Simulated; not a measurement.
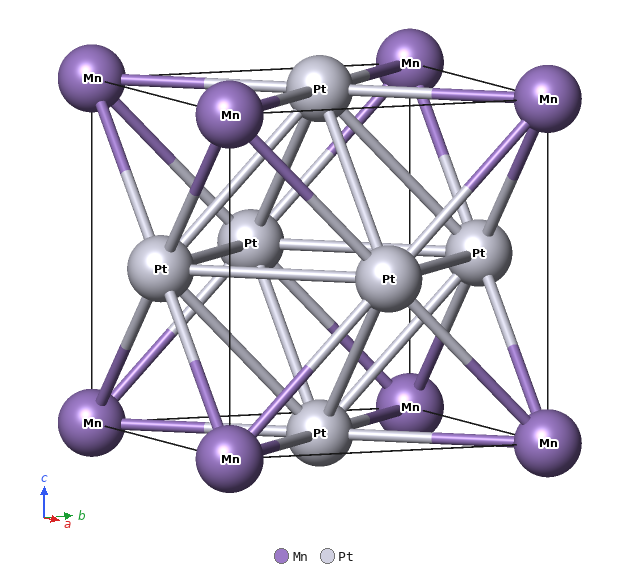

The crystal in a ball-and-stick representation, seen slightly off an axis. The outline marks the conventional unit cell.

Cell constants: a = 3.897 Å, b = 3.897 Å, c = 3.897 Å, α = 90.00°, β = 90.00°, γ = 90.00°.

What ratio of elements does the structure have?

MnPt₃. The cell holds 1 Mn, 3 Pt, counting shared atoms by their share.

Name the space group.

Pm-3m (No. 221), with Mn on 1a and Pt on 3c.

What structure family is shown?

Cu₃Au (L1₂) type.

How far does the bonding extend?

The bonds build a three-dimensional framework.

Its origin is a structure as deposited in the Crystallography Open Database. Earlier steps of the study may have refined or changed the cell and positions. It was run through an electronic-structure code as a DFT input.

At this level of theory the cell isn't at rest (compressed, at 6 GPa), so its distances can differ from those at equilibrium, the more so the softer the solid.

Run time: a run of the PBE single point behind this (4 atoms in its input) needed 10 s of wall time on one thread of Arm Neoverse V1, with a peak memory of 0.4 GiB. The host was shared with other jobs. The program was a development build.
